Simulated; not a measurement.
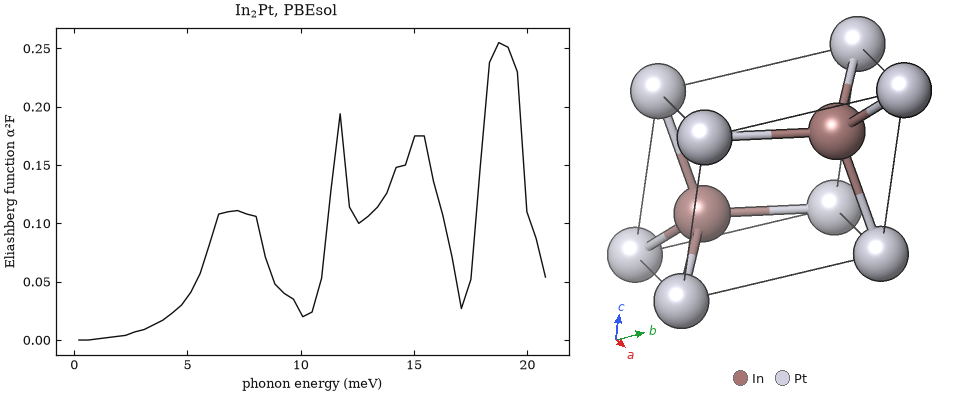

The figure shows the Eliashberg function α²F against phonon energy for In₂Pt, space group Fm-3m (No. 225). The cell is drawn beside the plot.

Structure:
```
CELL_PARAMETERS angstrom
0.00000 3.18554 3.18554
3.18554 0.00000 3.18554
3.18554 3.18554 0.00000
ATOMIC_POSITIONS crystal
In 0.25000 0.25000 0.25000
In 0.75000 0.75000 0.75000
Pt 0.00000 0.00000 0.00000
```

Computed with an electronic-structure code: plane-wave density functional theory, PAW datasets, Methfessel-Paxton smearing 0.2 eV: Eliashberg function alpha2F from a displaced supercell, averaged over each step of the axis. Level: PBEsol, no spin polarisation.

| setting | value |
| --- | --- |
| PAW set | soft_2 |
| wave cutoff | 420 eV |
| k mesh | 10×10×10 |
| supercell | (2, 2, 2) |
| fine mesh | 20×20×20 |

Where are the peaks of the Eliashberg function, and where does it end?

Answer. The strongest peak lies near 18.7 meV, with others near 7.2, 11.7 and 15.0 meV; the spectrum ends near 21.0 meV.

Keep in mind: no spin-orbit coupling, which matters for these elements; not converged in the fine mesh; small supercell, couplings not converged in it.

Timing: the PBEsol phonon run behind this took 77 s on 8 threads of Intel Xeon 6975P-C (Granite Rapids), with a peak memory of 5.5 GiB. The command was `dft run input.yaml --threads 8 --pin off --max-ram 15360MiB --backend cpu --events-out ev --progress --plain --runs-dir out`. The host was shared, so the time is rough. The program was a development build.
